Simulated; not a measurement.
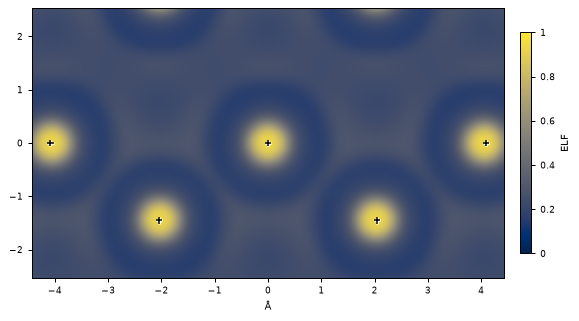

The electron localisation function on a plane through atoms (crosses mark nuclei in the plane).

Level of theory: Kohn-Sham DFT of a periodic cell, LDA, built-in PAW.

Candidates:
A. Cu, a = 2.52 Å, b = 2.52 Å, c = 4.08 Å, α = 90.00°, β = 90.00°, γ = 120.00°. Space group P6₃/mmc; a cell that goes back to a database of computed crystals (as listed there, or changed since), not necessarily the ambient phase; computed pressure about −5 GPa in this cell.
B. SiO$_{2}$, a = 4.23 Å, b = 4.23 Å, c = 2.69 Å, α = 90.00°, β = 90.00°, γ = 90.00°. Space group P4₂/mnm; a cell that goes back to a database of computed crystals (as listed there, or changed since), not necessarily the ambient phase; computed pressure about −14 GPa in this cell.

**Which candidate gave the map?**

Candidate A: Cu on the (110) plane of the conventional cell, which holds Cu. Cu–Cu (2.51 Å): the ELF is about 0.20 at the midpoint (no shared electron pair shows on this line).

Wall times: LDA single point (2 atoms), 4 s on 2 threads of Intel Xeon at 2.5 GHz (Skylake/Cascade Lake); LDA band structure (6 atoms), 8.8 s on one thread of Intel Xeon at 2.3 GHz. This isn't a like-for-like benchmark. The hosts were shared, and the program was a development build.
